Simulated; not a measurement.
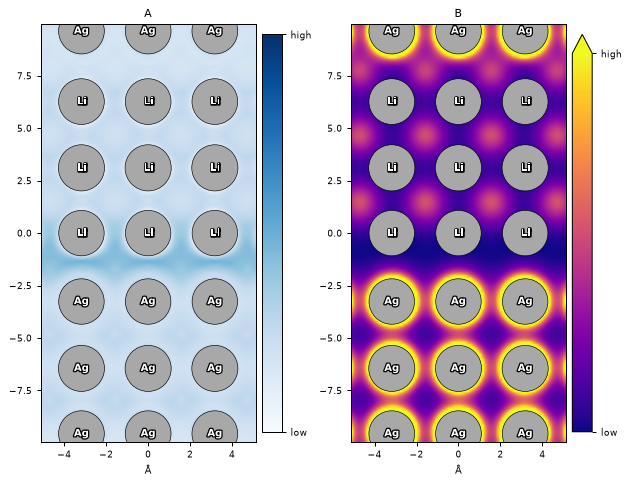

LiAg (interface cell): 2 fields on the (010) plane of the calculation cell, with unlabelled colour scales. Grey discs cover the atomic cores.

All numbers below come from DFT PBE, scalar-relativistic, plane waves, PAW.

Q: The panels show electron localisation function and valence pseudo-density in some order. Assign them.

A: Panel A: electron localisation function. Panel B: valence pseudo-density.

Cost: the PBE single point behind this (12 atoms in its input) needed 33 s of wall time on 2 threads of Intel Xeon 6975P-C (Granite Rapids), with a peak memory of 1.5 GiB. The host was shared with other jobs. The program was a development build.
